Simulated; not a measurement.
**MgRh: densities and their changes**

Space group Pm-3m; the calculation finds a residual pressure of about 3 GPa at this fixed cell.

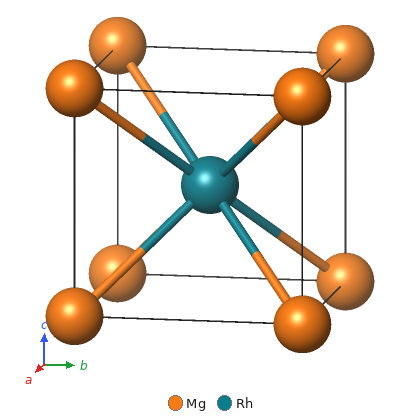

The conventional cell.

```
Mg Rh
1.0
     3.09920    0.00000    0.00000
     0.00000    3.09920    0.00000
     0.00000    0.00000    3.09920
Mg Rh
1 1
Direct
  0.00000 0.00000 0.00000
  0.50000 0.50000 0.50000
```

Computed with DFT PBE, scalar-relativistic, plane waves, PAW.

Core electrons are frozen (PAW), so the maps are meaningful between the atoms, not at the nuclei.

### 1. Bonding charge

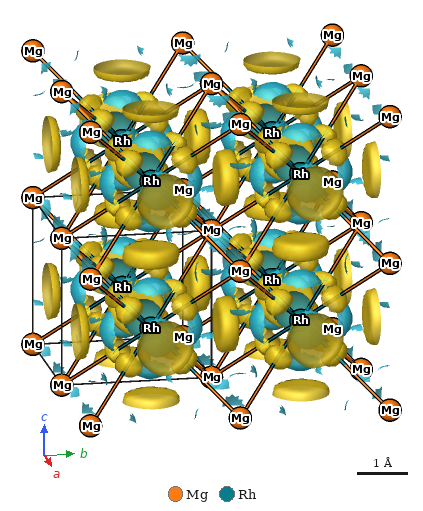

Deformation density (self-consistent density less superposed neutral spherical atoms): yellow surfaces at +0.03 and cyan ones at −0.03 e/Å³, in the conventional cell, repeated, seen slightly off an axis (the regions close to the nuclei are left out). Cores are masked to 0.9 Å (Mg) and 0.9 Å (Rh).

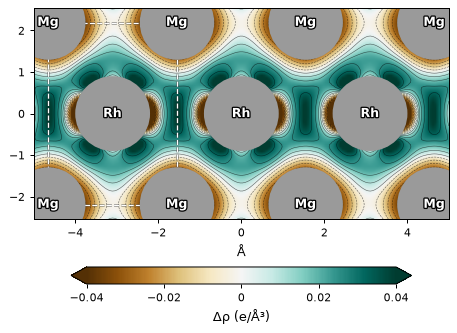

Second picture: a map on the (110) plane of the conventional cell, with grey discs over the atomic cores.

Read the map: where is density gained and where lost?

Mg–Rh (2.68 Å): Δρ is +0.02 e/Å³ at the midpoint. Mg–Mg (3.10 Å): Δρ is about zero at the midpoint. Rh–Rh (3.10 Å): Δρ is +0.04 e/Å³ at the midpoint. Over the whole cell, outside the masked cores, the largest gain, 0.04 e/Å³, lies 1.0 Å from a rhodium nucleus and 1.7 Å from a magnesium one, and the largest loss lies at the edge of the masked core of Rh. In all about 0.20 e an atom is rearranged against the free atoms. Bader charges: Mg +1.54 and Rh −1.54 e. Among metals such charges hang on how the charge between the atoms is shared out.

### 2. Moving an atom

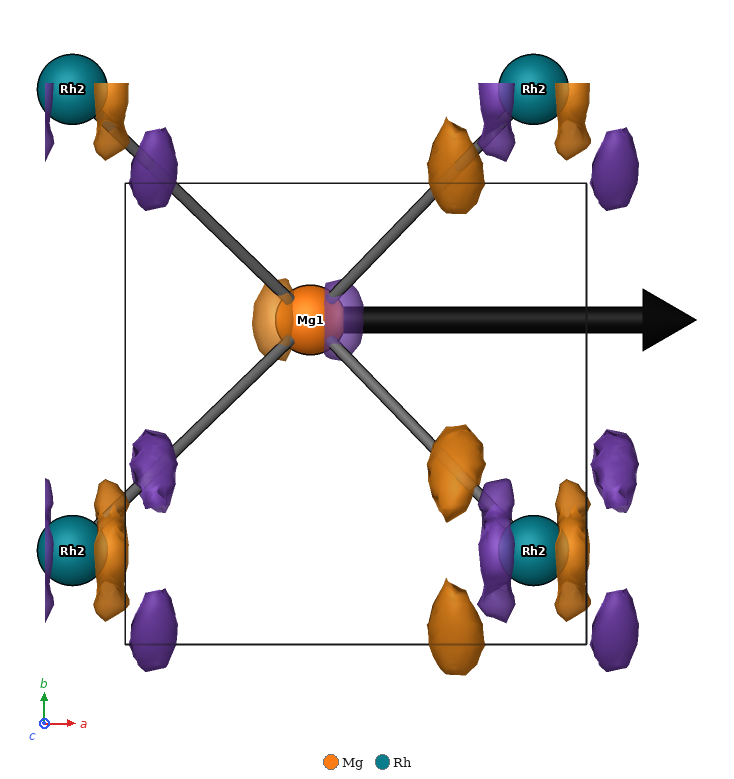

Mg1 was moved by 0.05 Å along [1 0 0] in the axes of the cell drawn (arrow, not to scale). Change of the density less the rigid motion of the neutral atom's own density: orange surfaces at +0.003 and purple ones at −0.003 e/Å³, in the cell of the calculation (origin moved) seen along the c axis.

How do the electrons respond beyond following the atom?

About 0.01 e is rearranged in the cell. Outside the cores the largest gain, 0.003 e/Å³, lies 1.0 Å from a rhodium nucleus and 1.7 Å from a magnesium one, and the largest loss, 0.003 e/Å³, lies 1.0 Å from a rhodium nucleus.

How much does the computed force on the atom change?

The force on it changes by 0.29 eV/Å along the move, against it: a stiffness of about 5.8 eV/Å² for this sublattice shift.

### 3. Change of volume

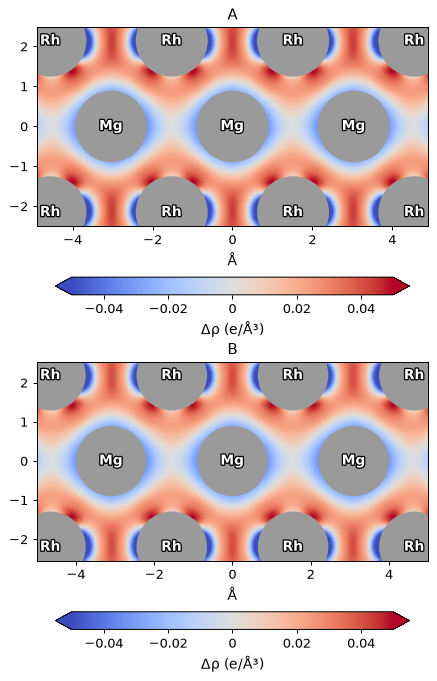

MgRh: deformation density on the (101) plane of the conventional cell at two volumes, with the same fractional coordinates and one colour scale. Grey discs cover the cores. Panel A has 94 % of the volume of panel B.

What changes between the database cell and the scaled one?

From B to A, Mg–Rh goes from 2.68 to 2.63 Å, and Δρ at its midpoint stays at +0.02 e/Å³. From B to A, Rh–Rh goes from 3.10 to 3.04 Å, and Δρ at its midpoint from +0.042 to +0.044 e/Å³. The pressure is 3 GPa in B and 12 GPa in A. The rearranged charge is 0.20 e an atom in B and 0.20 e in A.

### 4. Putting it together

The two pressures give a mean stiffness −ΔP/Δln V of about 146 GPa over this range, with the atoms held at their fractional positions.

Cost: 3 timed runs behind this (inputs of 2 atoms) took 9 to 15 s of wall time each, on one thread of Arm Neoverse V1. Launch command: `dft run input.yaml --threads 1 --pin off --max-ram 2560MiB --backend cpu --events-out ev --progress --plain --runs-dir out`. The hosts were shared, so the times are rough. The program was a development build.
